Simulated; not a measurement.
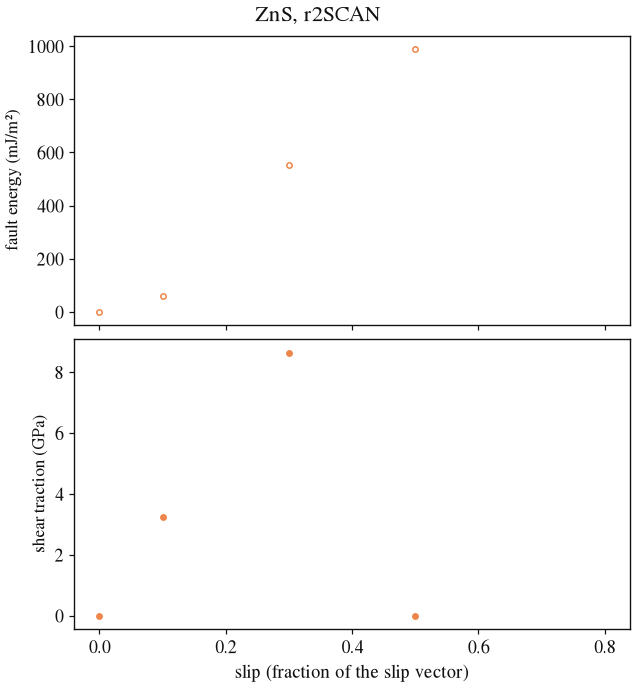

The plot gives the computed fault energy and shear traction against slip for ZnS, space group P6_3mc (No. 186).

Starting cell:
```
CELL_PARAMETERS angstrom
-3.80672 0.00000 0.00000
-1.90336 -3.29672 0.00000
0.00000 0.00000 12.49147
ATOMIC_POSITIONS crystal
Zn 0.33333 0.33333 0.90644
Zn 0.33333 0.33333 0.40644
Zn 0.66667 0.66667 0.15644
Zn 0.66667 0.66667 0.65644
S 0.33333 0.33333 0.09356
S 0.33333 0.33333 0.59356
S 0.66667 0.66667 0.34356
S 0.66667 0.66667 0.84356
```

Computed with an electronic-structure code: rigid slide of a crystal across a plane by tilting cell vector c, one fault a cell, unrelaxed, by plane-wave density functional theory with PAW datasets, free energies less that of the undisturbed cell; scalar-relativistic. Level: r2SCAN, no spin polarisation.

- wave cutoff: 500 eV
- k mesh: 7×7×2
- occupations: Gaussian
- smearing width: 0.05 eV
- k shift: (0, 0, 0) (mesh steps)
- start: relaxed
- height of the cut: 0 (fraction of cell vector c)
- slip vector: (1, 0) (multiples of cell vectors a and b)

The points at slip 0.6 and 0.8 follow from computed ones by symmetry.

The points at slip 0.2, 0.4, 0.6 and 0.8 are left out of the plot. What values does the calculation give there?

```
slip (fraction of the slip vector)  fault energy (mJ/m²)  shear traction (GPa)
                               0.2                 250.4                  6.70
                               0.4                 855.9                  6.51
                               0.6                 855.9                 -6.51
                               0.8                 250.4                 -6.70
```

Caveats: odd k mesh can miss points on the zone edge.

Cost: 6 of the runs behind this (r2SCAN single point; inputs of 8 atoms) needed 11 to 43 s of wall time each (median 38 s), on 2 threads of Arm Neoverse V2. Launch command: `dft run input.yaml --threads 2 --pin off --max-ram 5120MiB --backend cpu --events-out ev --progress --plain --runs-dir out`. The hosts were shared, so the times are rough. The program was a development build.
